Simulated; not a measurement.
System: BaFeO₃, space group Pm-3m (No. 221).

The given structure:
```
CELL_PARAMETERS angstrom
4.02000 0.00000 0.00000
0.00000 4.02000 0.00000
0.00000 0.00000 4.02000
ATOMIC_POSITIONS crystal
Ba 0.00000 0.00000 0.00000
Fe 0.50000 0.50000 0.50000
O 0.50000 0.50000 0.00000
O 0.00000 0.50000 0.50000
O 0.50000 0.00000 0.50000
```

Method: fixed-spin-moment curve at fixed atoms: the total collinear moment of the cell is held, energies count from the lowest point of the curve, pressure is positive in compression; plane-wave DFT of a periodic cell. Level: PBEsol, collinear spin.

```tsv
setting	value
cell charge	0 e
exact exchange fraction	0
potentials	PAW default
wave cutoff	420 eV
k mesh	10x10x10
occupation rule	Gaussian
occupation width	0.1 eV
```

What does the calculation give for the energy above the lowest, pressure and largest site moment against held cell moment? The held cell moment takes the values 0.00, 0.62, 1.25, 1.88, 2.50, 3.12, 3.75, 4.38, 5.00 μB.

The energy above the lowest is 240 meV/atom at held cell moment 0.00 μB and 101 meV/atom at 5.00 μB; the lowest computed point is at held cell moment 3.75 μB (0 meV/atom), in a single well. The pressure rises from −18.2 GPa at held cell moment 0.00 μB to −5.8 GPa at 5.00 μB. The largest site moment rises from 0.000 μB at held cell moment 0.00 μB to 3.417 μB at 5.00 μB.

```csv
held cell moment (μB),energy above the lowest (meV/atom),pressure (GPa),largest site moment (μB)
0.00,240,-18.2,0.000
0.62,227,-18.1,0.570
1.25,192,-17.6,1.153
1.88,141,-16.7,1.706
2.50,80,-15.9,2.152
3.12,27,-14.5,2.572
3.75,0,-12.7,2.919
4.38,25,-9.7,3.194
5.00,101,-5.8,3.417
```

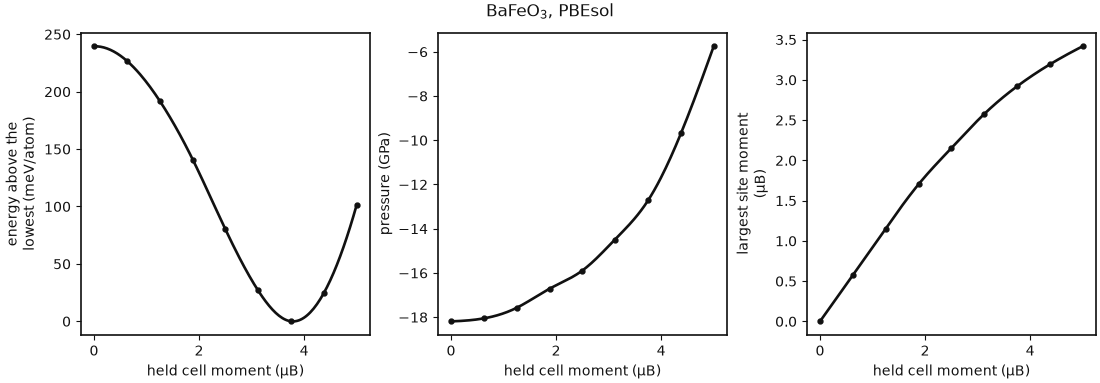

Note: one run started without moments.

Time and hardware: 9 timed runs behind this (PBEsol single point; inputs of 5 atoms) took 10 to 34 s of wall time each (median 25 s), on one thread of Arm Neoverse V1. Launch command: `dft run input.yaml --threads 1 --pin off --max-ram 2560MiB --backend cpu --events-out ev --progress --plain --runs-dir out`. The hosts were shared, so the times are rough. The program was a development build.
